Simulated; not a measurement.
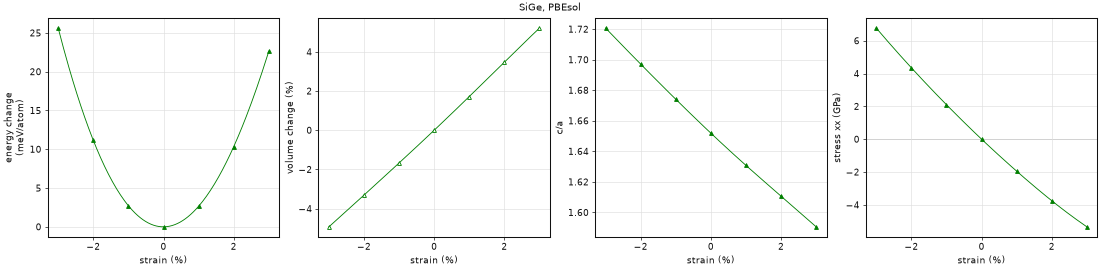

The figure shows the energy change, volume change, c/a and stress xx against strain for SiGe, space group P6_3mc (No. 186).

The given structure:
```
CELL_PARAMETERS angstrom
3.90060 0.00000 0.00000
-1.95030 3.37802 0.00000
0.00000 0.00000 6.44339
ATOMIC_POSITIONS crystal
Si 0.66667 0.33333 0.87455
Si 0.33333 0.66667 0.37455
Ge 0.66667 0.33333 0.50045
Ge 0.33333 0.66667 0.00045
```

Calculation: energy, stress and cell of a relaxed crystal along a series of strains, atoms and what the cell freedom names relaxed within the symmetry; stress is positive in compression; plane waves with PAW datasets, Γ-centred k mesh; energies extrapolated to zero smearing. Level: PBEsol, no spin polarisation.

```
       setting                      value
   wave cutoff                     420 eV
        k mesh                    12×12×6
   occupations                   Gaussian
smearing width                    0.02 eV
   strain kind    biaxial in the ab plane
  cell freedom  length and tilt of c free
```

The stress yy equals the stress xx.

Does the undistorted structure sit at the bottom of the curve?

Yes: the energy rises on both sides of the starting structure, which is therefore a minimum along this path.

Read off the course of the volume change.

It rises from −4.93 % at strain −3 % to 5.21 % at 3 %.

Limits of the calculation: a crossing between the sampled k points may be missed; the gap is small or closes, and spin-orbit coupling could change it; narrow smearing for a metal.

The computed values:

| strain (%) | energy change (meV/atom) | volume change (%) | c/a | stress xx (GPa) |
| --- | --- | --- | --- | --- |
| −3 | 25.62 | −4.93 | 1.7207 | 6.77 |
| −2 | 11.15 | −3.31 | 1.6971 | 4.35 |
| −1 | 2.72 | −1.67 | 1.6741 | 2.10 |
| 0 | 0.00 | 0.00 | 1.6519 | 0.00 |
| 1 | 2.65 | 1.72 | 1.6308 | −1.95 |
| 2 | 10.33 | 3.48 | 1.6107 | −3.75 |
| 3 | 22.64 | 5.21 | 1.5906 | −5.34 |

Wall-clock times with 4 atoms in the input: PBEsol single point, 4.5 s on one thread of AMD EPYC 9R45 (Zen 5); PBEsol cell relaxation (6 runs), 47 to 71 s each on one thread of AMD EPYC 7R43 (Zen 3). Launch command: `dft run input.yaml --threads 1 --pin off --max-ram 2560MiB --backend cpu --events-out ev --progress --plain --runs-dir out`. This isn't a like-for-like benchmark. The hosts were shared with other jobs. The program was a development build.
